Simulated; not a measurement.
**Single-point calculation, with input and output: Ni2Si**

Ni2Si (P6₃/mmc, 6 atoms in the cell), computed with DFT r2SCAN, scalar-relativistic, plane waves, PAW, no spin polarisation.

The structure derives from an entry of the Crystallography Open Database. It belongs to a series of runs on one base structure; here: strain +0.030 along x and y, +0.030 along z, atoms carried along. Figures and captions count atoms from 1; the log counts them from 0 in places.

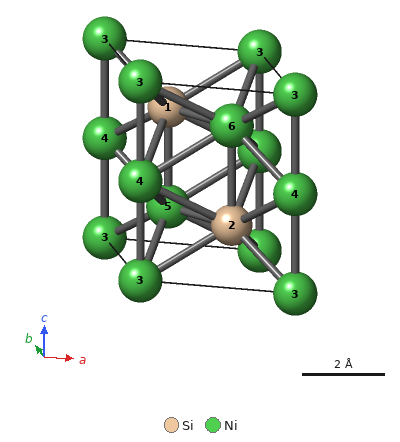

*The input geometry (ball-and-stick view of the cell of the calculation, seen slightly off an axis; atoms are numbered from 1 in the order of the input). An atom can appear more than once, as a periodic image.*

Key numbers

- outcome: converged
- space group (tolerance 0.01 Å): P6₃/mmc (194)
- electrons treated: 80
- free energy: −24661.8579 eV
- Fermi energy: 15.720 eV
- gap on the k-point mesh: none (metallic)
- pressure: −16.37 GPa
- largest force (length of the vector): under 0.001 eV/Å
- hardware: 2 threads of Oxide Virtual Turin-like (Zen 5), 32 GiB of memory available, shared host
- wall time: 19 s (CPU time 38 s)
- peak memory: 0.79 GiB

Remarks

The run has no spin polarisation, so a magnetic state may lie lower. The cell is under a tension of 16.4 GPa at this level, so it is not at its volume of zero pressure.

Input
```yaml
crystal:
  lattice:
    - [3.9856318685, 0.0, 0.0]
    - [-1.9928159342, 3.4516584482, 0.0]
    - [0.0, 0.0, 5.0746155057]
  atoms:
    - { symbol: Si, position: [0.3333333333, 0.6666666667, 0.75] }
    - { symbol: Si, position: [0.6666666667, 0.3333333333, 0.25] }
    - { symbol: Ni, position: [0.0, 0.0, 0.0] }
    - { symbol: Ni, position: [0.0, 0.0, 0.5] }
    - { symbol: Ni, position: [0.3333333333, 0.6666666667, 0.25] }
    - { symbol: Ni, position: [0.6666666667, 0.3333333333, 0.75] }
basis:
  ecutwfc: 500
kpoints:
  mp_grid: { grid: [12, 12, 10] }
hamiltonian:
  xc: r2scan
scf:
  occupations: { method: gaussian, width: 0.15 }
output:
  forces: true
  stress: true
  eigenvalues: true
  write_density: true
  write_potential: true
  elf: true
  volumetric_format: npy
```

Launch command:
```bash
dft run input.yaml --threads 2 --pin off --max-ram 5120MiB --backend cpu --events-out ev --progress --plain --runs-dir out
```

Output
```
Engine: dft, x86_64-unknown-linux-gnu
Pseudopotentials: kind: paw
Pseudopotential: Si, paw, valence charge 4, recommended cutoff 500 eV (meta_gga), Si.paw
Pseudopotential: Ni, paw, valence charge 18, recommended cutoff 500 eV (meta_gga), Ni.paw
Functional definition: r2SCAN
  parameter k0 = 0.174
  parameter k1 = 0.065
  parameter a1 = 4.9479
  exchange = r2scan_x(k0 = k0, k1 = k1, a1 = a1)
  correlation = r2scan_c
Crystal: 6 atoms, lattice volume = 69.812 Å³
Basis set: ecut = 500 eV, 1813 PW (Γ), exchange–correlation on 120×120×160 points (64 copies of the dense FFT grid, shifted against one another)
Bands: 48, of which v1, the nominal top of the filled ones, is band 40 counted from 1 (39 counted from 0)
Symmetry: 24 space group operations
Space group: P63/mmc (ITA 194), of the structure as read, at distance tolerance 4.1e-5 Å
k-points: 114 of 1440
Non-local potential: Si, projectors of the file, l = 0: 2, l = 1: 2, l = 2: 2
Non-local potential: Ni, projectors of the file, l = 0: 3, l = 1: 2, l = 2: 3, l = 3: 1
PAW form: soft (Blöchl's): semilocal exchange-correlation on the pseudo side does not see the compensation charge
PAW frozen core: Si, regenerated for the run's functional (the file was generated under x = pbe(κ = 0.804, μ = 0.2195149727645171), c = pbe(β = 0.06672455060314922))
PAW frozen core: Ni, regenerated for the run's functional (the file was generated under x = pbe(κ = 0.804, μ = 0.2195149727645171), c = pbe(β = 0.06672455060314922))
PAW one-centre angular grid: Si, 302 points (default); XC on 160 Gauss nodes
PAW one-centre angular grid: Ni, 590 points (default); XC on 160 Gauss nodes
Initial density: superposition of atomic densities (neutral atoms: chi_scale 0, normalization atom), corrected by the library's trained network
Initial wavefunctions: pseudopotential atomic-orbital guess
Functional: x = r2scan, c = r2scan; τ floored in thin density (d = 2e-4 eV/Å³)
SCF iter   1: F=—  HF=-24661.688054 eV  |F-HF|=—  |Δ(HF+E_count)|=         —  Δρ=3.34e-2  dr2=6.29e-1  dr2_τ=1.77e-1  ethr=1.77e-3  ⟨swp⟩=5.6  Hψ=20190  notcnv=0  defer=1
preconditioner: auto → Kerker (q_TF=auto, 2.791 Å⁻¹)  [metal: Δε(μ)=0.005 eV  Ē_g=7.210 eV  σ=0.150 eV  W_gap=0.02  n_scr=22 (ndim 8)  ℏωp=30.8 eV  f_vac=0.000  D(μ)=3.48/eV (n_scr^D=22)]
SCF iter   2: F=—  HF=-24661.908729 eV  |F-HF|=—  |Δ(HF+E_count)|=   2.21e-1  Δρ=2.88e-2  dr2=3.85e-1  dr2_τ=4.50e-3  ethr=7.86e-4  ⟨swp⟩=2.5  Hψ=9709  notcnv=0  defer=244
SCF iter   3: F=—  HF=-24661.882831 eV  |F-HF|=—  |Δ(HF+E_count)|=   2.59e-2  Δρ=2.36e-2  dr2=3.07e-1  dr2_τ=1.10e-3  ethr=4.81e-4  ⟨swp⟩=2.1  Hψ=7845  notcnv=0  defer=244
SCF iter   4: F=—  HF=-24661.864317 eV  |F-HF|=—  |Δ(HF+E_count)|=   1.85e-2  Δρ=9.22e-3  dr2=5.18e-2  dr2_τ=2.90e-4  ethr=3.84e-4  ⟨swp⟩=2.0  Hψ=6757  notcnv=0  defer=244
SCF iter   5: F=—  HF=-24661.857539 eV  |F-HF|=—  |Δ(HF+E_count)|=   6.78e-3  Δρ=1.70e-3  dr2=1.60e-3  dr2_τ=4.51e-5  ethr=6.47e-5  ⟨swp⟩=1.8  Hψ=7394  notcnv=0  defer=244
SCF iter   6: F=—  HF=-24661.857897 eV  |F-HF|=—  |Δ(HF+E_count)|=   3.57e-4  Δρ=9.47e-4  dr2=3.42e-4  dr2_τ=4.35e-6  ethr=1.99e-6  ⟨swp⟩=2.0  Hψ=9376  notcnv=0  defer=244
SCF iter   7: F=—  HF=-24661.857916 eV  |F-HF|=—  |Δ(HF+E_count)|=   1.95e-5  Δρ=5.31e-4  dr2=1.45e-4  dr2_τ=9.84e-7  ethr=4.27e-7  ⟨swp⟩=2.0  Hψ=8100  notcnv=0  defer=244
SCF iter   8: F=—  HF=-24661.857904 eV  |F-HF|=—  |Δ(HF+E_count)|=   1.21e-5  Δρ=7.68e-5  dr2=2.97e-6  dr2_τ=5.62e-8  ethr=1.82e-7  ⟨swp⟩=1.2  Hψ=5708  notcnv=0  defer=244
SCF iter   9: F=—  HF=-24661.857907 eV  |F-HF|=—  |Δ(HF+E_count)|=   2.75e-6  Δρ=2.54e-5  dr2=3.04e-7  dr2_τ=3.77e-9  ethr=3.72e-9  ⟨swp⟩=2.4  Hψ=8118  notcnv=0  defer=244
SCF iter  10: F=—  HF=-24661.857907 eV  |F-HF|=—  |Δ(HF+E_count)|=   4.23e-8  Δρ=2.01e-5  dr2=2.10e-7  dr2_τ=8.37e-10  ethr=1.25e-10  ⟨swp⟩=13.8  Hψ=42891  notcnv=0
SCF iter  11: F=—  HF=-24661.857907 eV  |F-HF|=—  |Δ(HF+E_count)|=   1.86e-9  Δρ=1.58e-5  dr2=1.26e-7  dr2_τ=3.38e-10  ethr=2.63e-10  ⟨swp⟩=1.9  Hψ=5883  notcnv=0
SCF iter  12: F=-24661.857907 eV  HF=-24661.857907 eV  |F-HF|=5.65e-9  |Δ(HF+E_count)|=   1.66e-8  Δρ=3.22e-6  dr2=6.44e-9  dr2_τ=1.03e-10  ethr=1.25e-10  ⟨swp⟩=7.3  Hψ=33558  notcnv=0
SCF 1 converged in 12 iterations: F = -24661.857907 eV  dr2 = 6.44e-9
  greatest PAW one-centre occupation: 1.001 electrons in one spin orbital (limit 2), on the Ni atom at site 3 (counted from 0), in its partial waves of l = 1
```

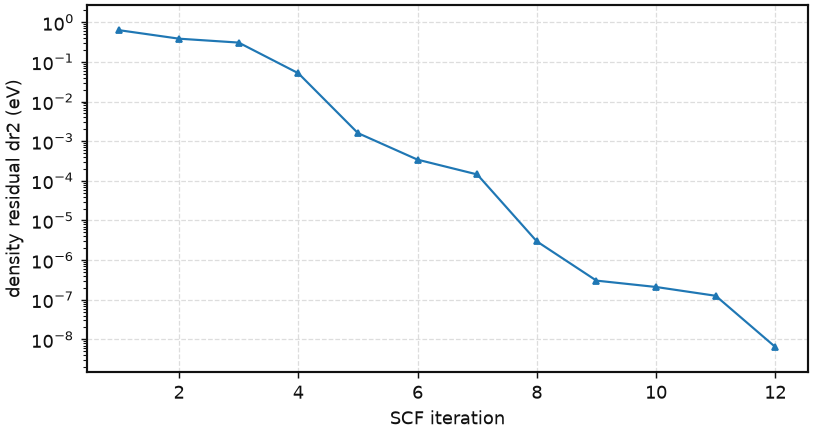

*Convergence of the self-consistent field: density residual dr2 against the SCF iteration.*

The residual falls at every step.

```
SCF converged after 12 iterations
Free energy (F): -24661.857907 eV
Harris-Foulkes:  -24661.857907 eV  (|F-HF|=5.65e-9)
Internal energy: -24661.815704 eV  (E = F + TS)
E sigma→0 (E₀):  -24661.836805 eV
Entropy (-TS):   -0.042203 eV (-7.034 meV/atom)
Fermi energy:    15.719587 eV
--- Per-component energies (eV) ---
  E_band       = -1330.786228
  E_kinetic    = 1218.750829
  E_local      = -16361.735136  (includes V_loc(G=0)·N_el)
  E_nonlocal   = 2620.131985
  E_hartree    = 6998.155047
  E_xc         = -418.963478
  E_vxc        = -569.993429  (∫ρ·V_xc dr)
  E_paw        = -7629.255175  (= ΣΔE_a)
  E_vpaw       = -2273.549923  (= ΣTr[D̂ρ^β])
  E_aug_tail   = 0.000986  (compensation charges beyond the density's cutoff)
  E_vtau       = 39.292329  (kinetic-family band-sum trace: ∫τ·v_τ [+ j·A + Jᵃ·Aᵃ] dr)
  E_ewald      = -11087.547622
  E_core_change = -1.353140  (= ΣΔE_core)
  E_smearing   = -0.042203  (= −TS)
  E_closure    = -0.000000  (closes the sum)
  Σ components = -24661.857907   (vs F -24661.857907, Δ=0.00e0)
--- Forces (eV/Å), atoms counted from 1 ---
  atom   1  Si     0.00000000    -0.00000000     0.00000000
  atom   2  Si    -0.00000000     0.00000000    -0.00000000
  atom   3  Ni    -0.00000000     0.00000000    -0.00000000
  atom   4  Ni     0.00000000     0.00000000     0.00000000
  atom   5  Ni     0.00000000    -0.00000000     0.00000000
  atom   6  Ni    -0.00000000     0.00000000    -0.00000000
  max |Σ_I F_I| component: 2.31e-17 eV/Å
--- Stress (GPa, compression-positive) ---
      -17.338805      -0.000000       0.000000
       -0.000000     -17.338805       0.000000
        0.000000       0.000000     -14.434181
  P = ⅓ Tr σ = -16.3706 GPa (-163.706 kbar)
--- Band table (eV; the first three rows and the last of 114) ---
  k-point 0: bands = ["-91.2806", "-91.2801", "-91.0196", "-91.0109", "-50.2614", "-50.2614", "-50.2595", "-50.2595", "-50.1321", "-50.1292", "-50.0166", "-49.9370", "-49.9370", "-49.9310", "-49.9310", "-49.9181", "3.0436", "7.4496", "9.3468", "10.8221", "10.8221", "11.9573", "11.9573", "12.1405", "12.2401", "12.2401", "12.7546", "12.7546", "13.8298", "13.8298", "14.0103", "14.4383", "14.4383", "14.4676", "14.4676", "14.5929", "15.1376", "15.1376", "15.8079", "18.3812", "18.4344", "18.4344", "18.4507", "18.4507", "19.0071", "19.9805", "19.9805", "21.1664"]
  k-point 1: bands = ["-91.2806", "-91.2801", "-91.0194", "-91.0111", "-50.2613", "-50.2613", "-50.2596", "-50.2596", "-50.1321", "-50.1293", "-50.0142", "-49.9369", "-49.9369", "-49.9311", "-49.9311", "-49.9205", "3.1037", "7.1304", "9.6338", "10.8349", "10.8349", "11.8487", "11.8487", "12.1504", "12.3344", "12.3344", "12.7535", "12.7535", "13.8654", "13.8654", "13.9883", "14.4388", "14.4388", "14.4636", "14.4636", "14.6170", "15.1088", "15.1088", "15.8979", "18.3875", "18.4518", "18.4518", "18.5173", "18.5173", "18.8738", "19.8986", "19.8986", "21.3004"]
  k-point 2: bands = ["-91.2806", "-91.2802", "-91.0188", "-91.0117", "-50.2612", "-50.2612", "-50.2597", "-50.2597", "-50.1319", "-50.1296", "-50.0072", "-49.9364", "-49.9364", "-49.9315", "-49.9315", "-49.9275", "3.2830", "6.4807", "10.1901", "10.8738", "10.8738", "11.6635", "11.6635", "12.1622", "12.4770", "12.4770", "12.7512", "12.7512", "13.9380", "13.9661", "13.9661", "14.4405", "14.4405", "14.4531", "14.4531", "14.6144", "15.0248", "15.0248", "16.2291", "18.4239", "18.5051", "18.5051", "18.5835", "18.7155", "18.7155", "19.6895", "19.6895", "21.5682"]
  k-point 113: bands = ["-91.2802", "-91.2802", "-91.0153", "-91.0153", "-50.2620", "-50.2620", "-50.2609", "-50.2609", "-50.1326", "-50.1326", "-49.9662", "-49.9662", "-49.9359", "-49.9359", "-49.9305", "-49.9305", "6.8300", "6.8300", "9.1326", "9.1326", "9.9625", "9.9625", "12.0662", "12.0662", "12.7948", "12.7948", "13.1152", "13.1152", "13.4012", "13.4012", "13.5877", "13.5877", "14.1890", "14.1890", "14.4589", "14.4589", "14.5551", "14.5551", "14.6259", "14.6259", "15.5118", "15.5118", "21.0010", "21.0010", "21.9444", "21.9444", "23.5363", "23.5363"]
```

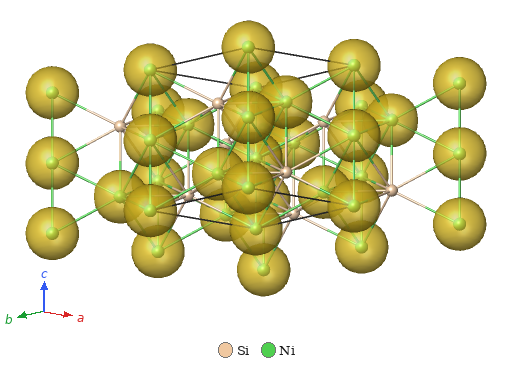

*Isosurface of the valence electron density at 0.6 e/Å³ (yellow), seen at an oblique angle. Sticks mark near contacts. The outline is the cell set on symmetry axes.*

At this value the density breaks into separate islands; it holds about 80 % of the electrons treated as valence (semicore included). It is pinched off along the Si–Ni (2.30 Å), Ni–Ni (2.54 Å), Si–Ni (2.54 Å) and Ni–Ni (2.63 Å) contacts. On the grid the lowest density along these lines, outside the cores, is 0.44 e/Å³ (Si–Ni, 2.30 Å), 0.29 e/Å³ (Ni–Ni, 2.54 Å), 0.31 e/Å³ (Si–Ni, 2.54 Å) and 0.26 e/Å³ (Ni–Ni, 2.63 Å). The plotted fields are those of the smooth pseudo-waves, so they aren't physical inside the PAW spheres.

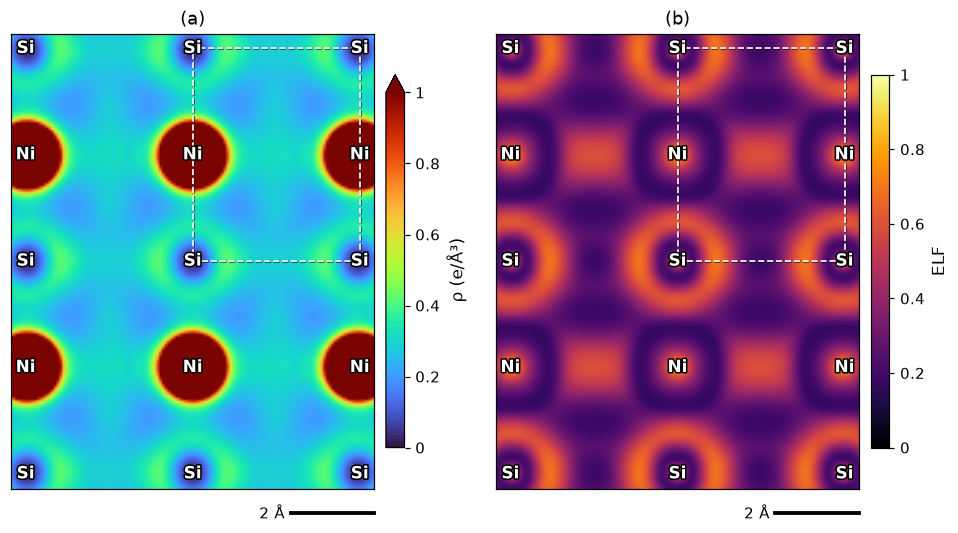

*(a) valence pseudo-density; (b) electron localisation function on the (010) plane of the conventional cell.*

The section cuts through Si and Ni sites. Si–Ni (2.54 Å): the density is about 0.32 e/Å³ at the midpoint; the ELF is about 0.45 at the midpoint. Away from the nuclei the density in this plane falls to 0.2 e/Å³ at its lowest. The strong features right at Ni lie inside the PAW spheres (semicore, d or f shells) and say nothing about bonding.
